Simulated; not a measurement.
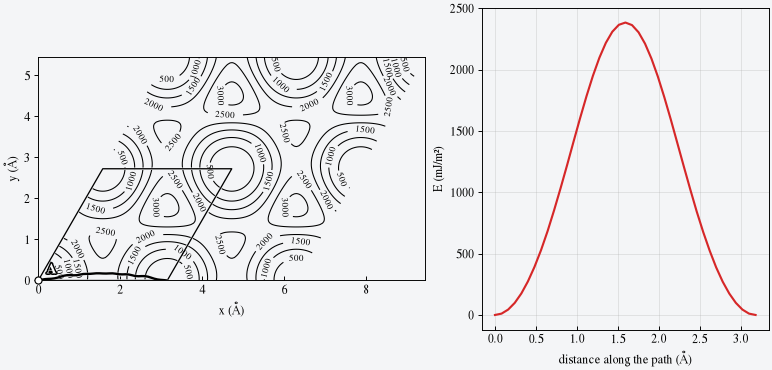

AlGaN₂ (P3m1, No. 156; 8 atoms in the cell). Gamma surface: rigid slide across a plane, one fault a cell; the plane is (0 0 1) of the conventional cell, and the faces at the cut hold N and Ga. Places are given modulo a cell vector. The map is drawn in real space over the plane of the slide. Nothing is relaxed (rigid halves, spacing across the cut fixed). The scan uses a 9 × 9 grid; 19 points were computed and 62 follow by symmetry. All energies are given in mJ/m² relative to the lowest grid point. Method: DFT PBEsol, scalar-relativistic, plane waves, PAW. Settings: cutoff 520 eV, k-mesh 8×8×3 in the order of the run's cell vectors, gaussian smearing 0.05 eV, no spin polarisation.

The picture shows contour lines labelled in mJ/m², a line along the lowest path, the outline of one cell of the 2 × 2 shown, the energy along the path at the right, the start A. Between grid points the surface is interpolated.

Q: Describe the path and its barrier.

A: The easiest path leads from the well at (0/9, 0/9) of the cell vectors to its copy one period on. Its highest point lies about 2400 mJ/m² above the bottom of the first well on the interpolated surface, at about (0.47, 0.06) of the cell vectors. The start is the relaxed structure and all else is held, so a fully relaxed path at this level can only be lower.

PAW datasets: the set soft_1.

The run behind this (8 atoms in its input) needed 11 min of wall time on 2 threads of Arm Neoverse N1. The command was `dft run input.yaml --threads 2 --pin off --max-ram 4096MiB --backend cpu --events-out ev --progress --plain --runs-dir out`. The host was shared, and the program was a development build.
